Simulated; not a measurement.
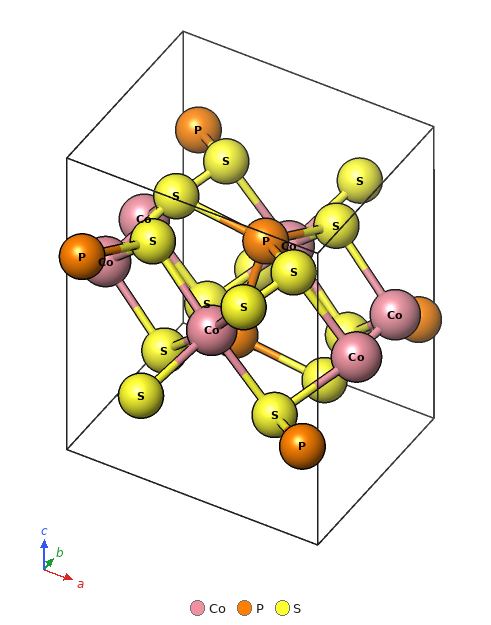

We look at a ball-and-stick model of the crystal slightly off an axis. Thin lines show the conventional unit cell, with boundary atoms drawn in all their periodic places. Cell: a = 5.74 Å, b = 9.93 Å, c = 6.43 Å, α = 90.00°, β = 107.32°, γ = 90.00°.

The structure was taken from a structure listed in the Materials Project. Earlier steps of the study, as a rule a relaxation of our own, may have changed the cell and positions, so they can lie some per cent off the listed ones. It was run through an electronic-structure code as a DFT input.

Explain the picture.

Answer. Formula: CoPS3. Space group: C2/m (No. 12). Lattice: base-centred monoclinic. Cell content 4 Co, 4 P, 12 S; Z = 4. Each Co atom is coordinated by six S in a distorted octahedral arrangement at about 2.3 Å. The P atoms are each bonded to three S and one P (about 2.1 Å to S, 2.2 Å to P). The S atoms are each bonded to two Co and one P in a trigonal pyramidal arrangement (about 2.3 Å to Co, 2.1 Å to P). The contacts within bonding distance build CoPS3 layers parallel to (001).

Theory: DFT PBEsol, scalar-relativistic, plane waves, PAW. Numerical settings: a basis cut at 420 eV, k-points about 0.17 Å⁻¹ apart, Gaussian smearing of 0.1 eV, no spin polarisation (a spin-restricted run, not always the ground state).

What is the electronic character?

Answer. No gap: in this calculation bands cross the Fermi level.

What charge does Bader's analysis assign to each element?

Answer. Co +0.59 e; P +0.66 e; S -0.42 e.

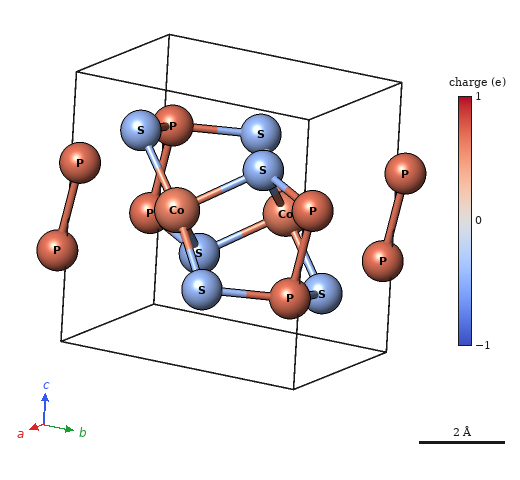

The atoms coloured by those charges. The run's cell of 10 atoms is drawn, so axes and origin can differ from the first picture.

Do the forces and the stress vanish for this geometry?

Answer. Yes. All forces vanish to within 0.01 eV/Å. The pressure is 0.0 GPa, close to zero.

Run time: the run behind this (10 atoms in its input, 3 SCF iterations) needed 3.4 min (wall time) on 2 threads of Arm Neoverse V2, with a peak memory of 2.2 GiB. Command: `dft run input.yaml --threads 2 --pin off --max-ram 5120MiB --backend cpu --events-out ev --progress --plain --runs-dir out`. The host was shared, and the program was a development build.
